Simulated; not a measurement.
Cell and atoms:

```yaml
crystal:
  lattice:
    - [5.03952, 0.00000, 0.00000]
    - [0.00000, 5.03952, 0.00000]
    - [0.00000, 0.00000, 3.08199]
  atoms:
    - { symbol: Hf, position: [0.29387, 0.29387, 0.00000] }
    - { symbol: Hf, position: [0.70613, 0.70613, 0.00000] }
    - { symbol: Hf, position: [0.79387, 0.20613, 0.50000] }
    - { symbol: Hf, position: [0.20613, 0.79387, 0.50000] }
    - { symbol: N, position: [0.00000, 0.00000, 0.00000] }
    - { symbol: N, position: [0.50000, 0.50000, 0.50000] }
```

Describe what this structure looks like.

Answer. Chemical formula Hf2N. Symmetry: P4_2/mnm (No. 136), primitive tetragonal lattice. Cell content 4 Hf, 2 N; Z = 2. Each Hf has eleven Hf and three N (2.94 to 3.08 Å to Hf, 2.09 to 2.13 Å to N). Each N has six Hf in an octahedral arrangement at 2.09 to 2.13 Å. Some metal-metal contacts may not be counted. The bonds build a three-dimensional framework.

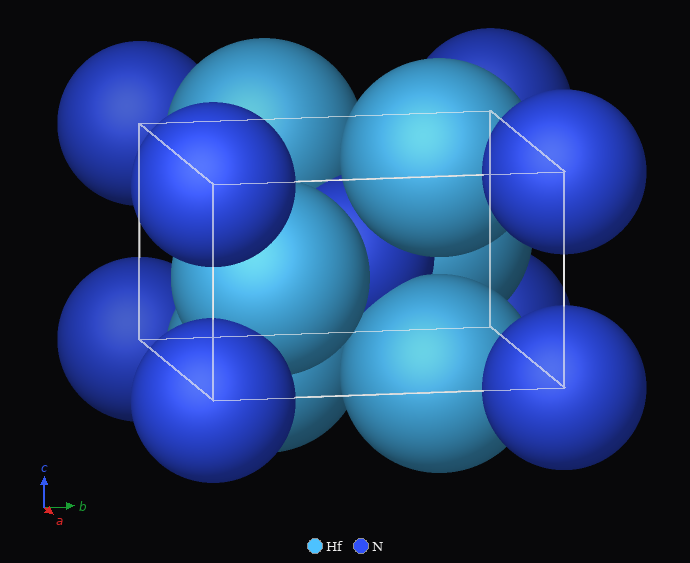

Space-filling drawing of the structure, looking slightly off an axis. The wireframe shows the conventional unit cell.

Starting structure: a structure listed in the Materials Project. It was relaxed with the program, DFT PBEsol, scalar-relativistic, plane waves, PAW under a constraint or pressure on the cell, so some stress remains.

At this level of theory the run's own cell isn't at rest (compressed, at 40 GPa), so its distances can differ from those at equilibrium, the more so the softer the solid.

The run behind this (6 atoms in its input) took 3.8 min on one thread of Arm Neoverse V1, with a peak memory of 0.66 GiB. Command: `dft run input.yaml --threads 1 --pin off --max-ram 2560MiB --backend cpu --events-out ev --progress --plain --runs-dir out`. The host was shared, and the program was a development build.
